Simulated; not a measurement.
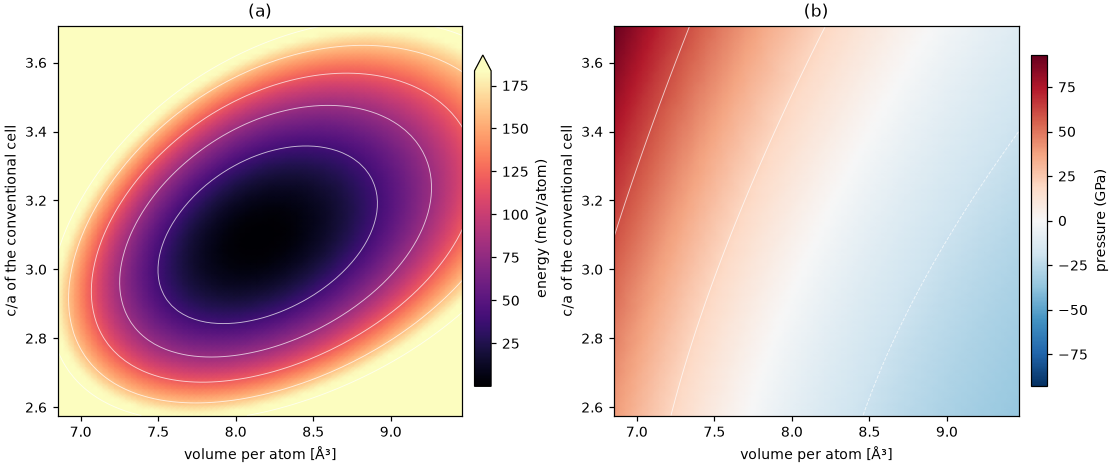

AlBO₃ (R-3c, No. 167; 10 atoms in the cell). The energy is mapped over volume and the cell's shape. The first coordinate is: volume per atom; the second: c/a of the conventional cell. Nothing is relaxed (fractional coordinates fixed). The scan uses a 9 × 9 grid. Points are written as (first, second). Energies: meV/atom, counted from the lowest grid point. Level of theory: DFT PBE, scalar-relativistic, plane waves, PAW. Settings: cutoff 520 eV, k-mesh 9×9×9, gaussian smearing 0.05 eV, no spin polarisation.

Panel (a) is the energy and panel (b) the computed pressure on the same grid.

Drawn: a smooth colour map with a few white contour lines, one colour for all values above the top of the scale. Between grid points the surface is interpolated.

Q: How does the pressure vary over the map, and what is it at the lowest grid point?

A: It runs from −35 GPa at (9.462 Å³, 2.576) to 93 GPa at (6.852 Å³, 3.707). At the lowest grid point, (8.157 Å³, 3.090), it is 0 GPa. The pressure is minus the slope of the energy with volume, so it vanishes at the true minimum, which need not be a grid point.

The run behind this (10 atoms in its input) needed 10 min of wall time on 2 threads of Arm Neoverse V2. The command was `dft run input.yaml --threads 2 --pin off --max-ram 4096MiB --backend cpu --events-out ev --progress --plain --runs-dir out`. The host was shared, and the program was a development build.
